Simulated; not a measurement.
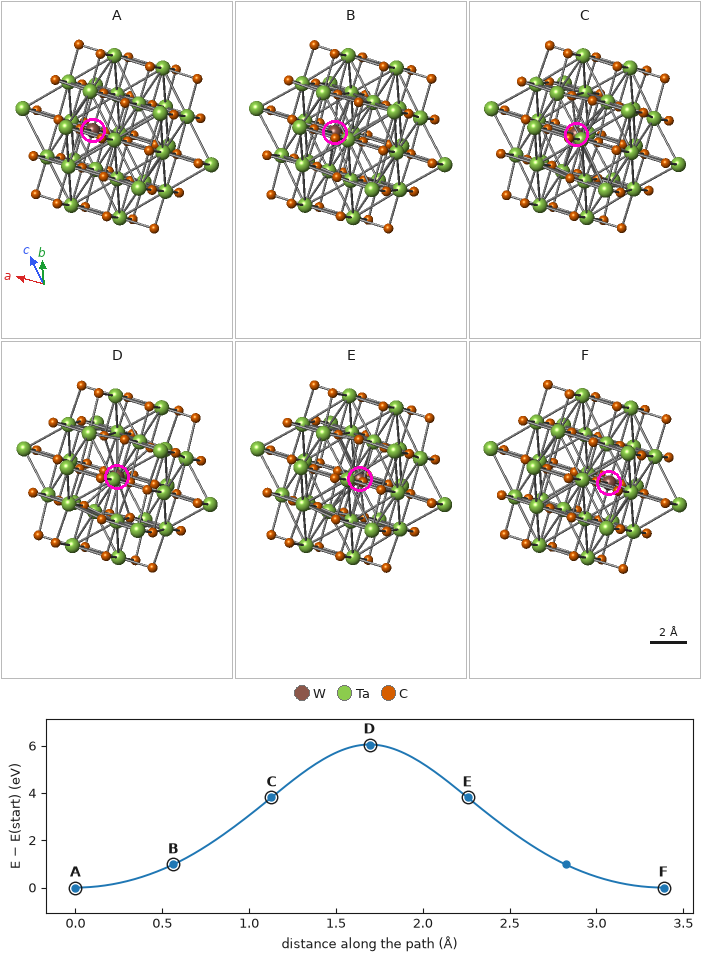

NEB run on a defect cell of composition Ta$_{6}$WC$_{8}$ (15 atoms in the cell). Images are numbered from 0 (start) to 6 (end). Frames A to F are images 0, 1, 2, 3, 4, 6. A ball-and-stick model of the atoms within 5.8 Å of the middle of the path, seen from a free direction. The moving atom is ringed, with any periodic copies. Bonds to atoms that aren't drawn are left out.

Theory: DFT PBEsol, scalar-relativistic, plane waves, PAW. Run with plane-wave cutoff 420 eV; k-point mesh 5 × 5 × 5; Gaussian smearing 0.1 eV; 5 movable images; climbing image.

What happens along the path, and what is the barrier?

Answer. The two ends have the same energy, and the highest point, image 3, lies 6.05 eV above the start. The W atom travels furthest, 3.14 Å from end to end, along −a, on a straight line. At the highest image its nearest neighbour (C) is 1.90 Å away, against 2.20 Å at the start, and the surrounding atoms stand up to 0.32 Å off the mean of their end positions. The band converged in 6 iterations. The largest component of the band force went from 14 to 0.015 eV/Å. The climbing image converged on the top of the path. Its curvatures weren't checked.

Limits of the set-up: the periodic images lie only 6.3 Å apart, so the values are limited by the cell's size.

The run took 9.9 min on 4 threads of Intel(R) Xeon(R) Platinum 8488C (Sapphire Rapids), on a shared host, peak memory 2.9 GiB.
